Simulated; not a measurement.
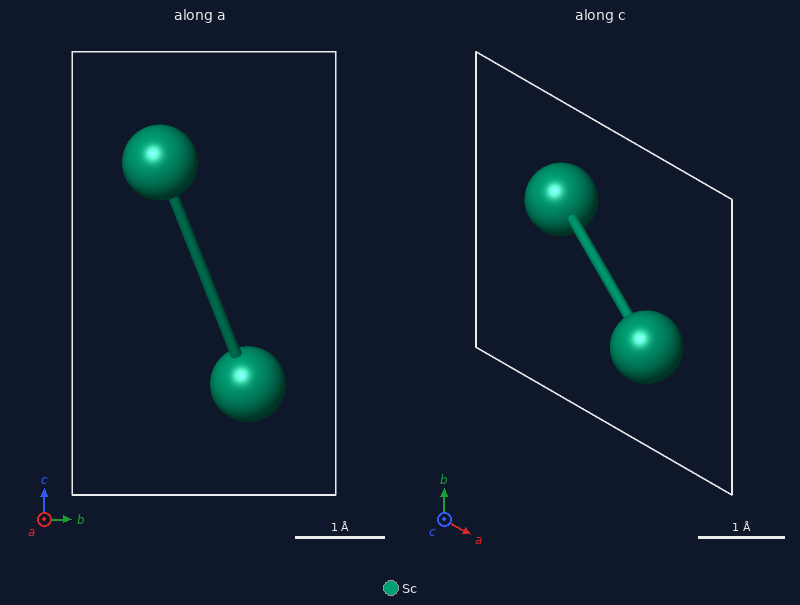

The structure above is drawn in ball-and-stick style and viewed along the a axis and along the c axis. The conventional unit cell is outlined; an atom on or near a face, edge or corner is repeated at each equivalent position.

Sc, space group P6_3/mmc (No. 194), a = 3.46 Å, b = 3.46 Å, c = 5.03 Å, α = 90.00°, β = 90.00°, γ = 120.00°.

The numbers come from DFT PBE, scalar-relativistic, plane waves, PAW, using E_cut = 420 eV, a 15×15×8 mesh of k-points, Gaussian smearing of 0.1 eV, no spin polarisation.

Question: Predict the gap.

Answer: No gap: in this calculation bands cross the Fermi level.

Question: What is the pressure at this volume?

Answer: The computed pressure is -2.8 GPa (stretched: it would shrink). The stress isn't hydrostatic: its largest component is 4.4 GPa in size.

The initial geometry was a structure as deposited in the Crystallography Open Database. The cell was then strained or its atoms displaced on purpose. A calculation with the program used it as input.

The PBE single point behind this (2 atoms in its input) took 28 s of wall time on one thread (processor not recorded). Launch command: `dft run input.yaml --threads 1 --pin off --max-ram 1331MiB --backend cpu --events-out ev --progress --plain --runs-dir out`. The program was a development build.
